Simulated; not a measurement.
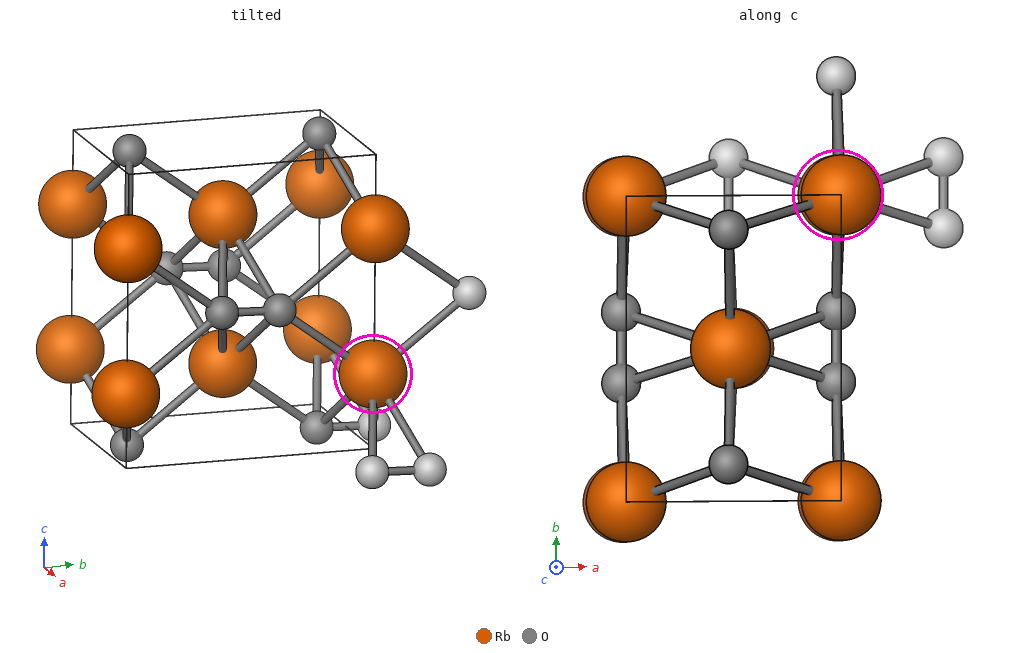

Figure: ball-and-stick view slightly off an axis and along the c axis. The drawn cell (a repeat of the simulation cell) is drawn as a box. The neighbours of the ringed atom that lie outside the box are added in fainter colours.

> What ratio of elements does the structure have?

RbO. The cell holds 4 Rb, 4 O, counting shared atoms by their share.

> Name the atom inside the ring and give its neighbours.

It is a rubidium atom, bonded to six O.

> What extended units do the bonds make?

With all bonds counted the structure is a three-dimensional framework. Leaving out the bonds to Rb, what remains is separate O2 groups.

Starting structure: a structure as deposited in the Crystallography Open Database. The cell was then strained or its atoms displaced on purpose. The program was used for an electronic-structure calculation on it.

At this level of theory the cell isn't at rest (force components up to 2.9 eV/Å), so its distances can differ from those at equilibrium, the more so the softer the solid.

The PBEsol single point behind this (4 atoms in its input) took 1.3 s (wall time) on 2 threads (processor not recorded). The program was a development build.
